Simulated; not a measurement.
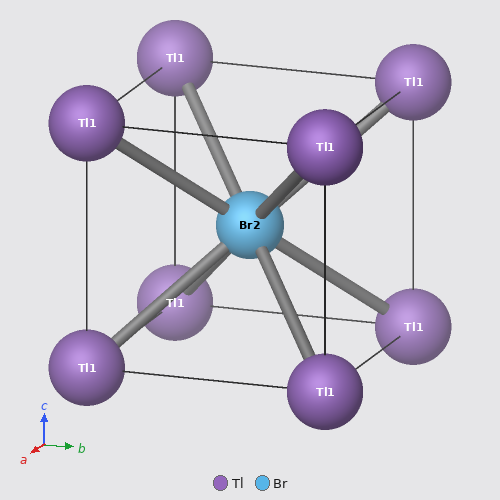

The system is TlBr (Pm-3m, No. 221; 2 atoms in the cell); the picture shows the reference structure. 
- The cell is strained homogeneously, by one strain along x and y and another along z, with fractional coordinates fixed (x, y and z along the cube axes).
- The first coordinate is: strain along x and y; the second: strain along z.
- The grid has 5 × 5 points.
- Points are written as (first, second).
- All energies are given in meV/atom relative to the lowest grid point.
- The reference cell is the one listed in the database, not relaxed at this level.
- Level of theory: DFT LDA, scalar-relativistic, plane waves, PAW. Settings: cutoff 420 eV, k-mesh 8×8×8, gaussian smearing 0.05 eV, no spin polarisation.

Its coordinates:

```yaml
crystal:
  lattice:
    - [3.97000, 0.00000, 0.00000]
    - [0.00000, 3.97000, 0.00000]
    - [0.00000, 0.00000, 3.97000]
  atoms:
    - { symbol: Tl, position: [0.00000, 0.00000, 0.00000] }
    - { symbol: Br, position: [0.50000, 0.50000, 0.50000] }
```

Range: strain along x and y from −3.0 to 3.0 %; strain along z from −3.0 to 3.0 %.

### What will the energy surface look like?

The lowest grid point is at (−3.0 %, −3.0 %). It lies at the edge of the scanned range, so the true minimum may lie outside. The highest grid point, (3.0 %, 3.0 %), lies 87 meV/atom above the lowest. The gap on the k-mesh is 1.4 eV at the lowest point and runs from 1.3 to 1.9 eV over the map.

```tsv
strain along z ↓, strain along x and y →	−3.0	−1.5	0.0	1.5	3.0
3.0	18	29	45	64	87
1.5	11	21	35	53	75
0.0	6	14	27	44	65
−1.5	2	8	20	36	56
−3.0	0	5	15	30	49
```

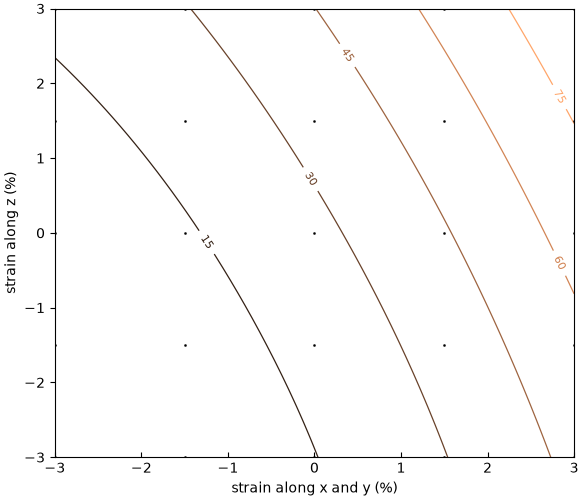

Drawn: contour lines labelled in meV/atom, dots at the grid points. Between grid points the surface is interpolated.
